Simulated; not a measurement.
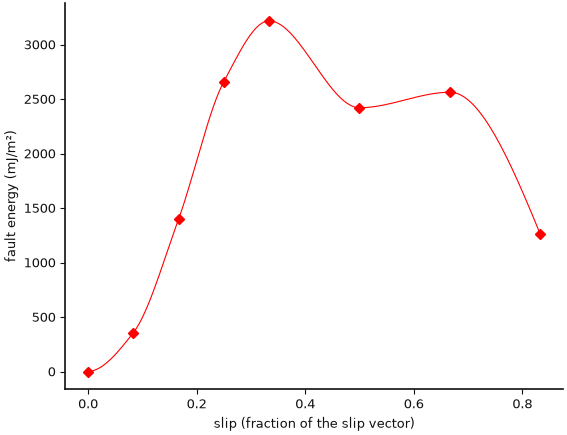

The plot gives the computed fault energy against slip.

How it was computed, with an electronic-structure code: rigid slide of a crystal across a plane by tilting cell vector c, one fault a cell, unrelaxed, by plane-wave density functional theory with PAW datasets, free energies less that of the undisturbed cell; scalar-relativistic. Level: PBEsol, no spin polarisation.

**For which of these solids was it computed?**
A. AlGa₃N₄, Pm (No. 6), 11.1 Å³/atom
B. LiH, Fm-3m (No. 225), 7.9 Å³/atom
C. Al₃Ni₂, P-3m1 (No. 164), 13.5 Å³/atom

A, AlGa₃N₄: fault energy from 0.0 mJ/m² to 3217.8 mJ/m². The others give: LiH, fault energy from 0.0 mJ/m² to 7119.8 mJ/m²; Al₃Ni₂, fault energy from 0.0 mJ/m² to 16056.4 mJ/m².

For Al₃Ni₂, limits of the calculation: atoms far too close at some points of the scan; no spin polarisation, a magnetic state may lie lower.

For AlGa₃N₄, limits of the calculation: odd k mesh can miss points on the zone edge.

Time and hardware: 18 of the runs behind this (PBEsol single point; inputs of 15 to 16 atoms) took 3.6 s to 5.1 min of wall time each (median 28 s), on 2 threads of Arm Neoverse V2 or Intel Xeon at 2.6 GHz (Ice Lake). The hosts were shared with other jobs. The program was a development build.
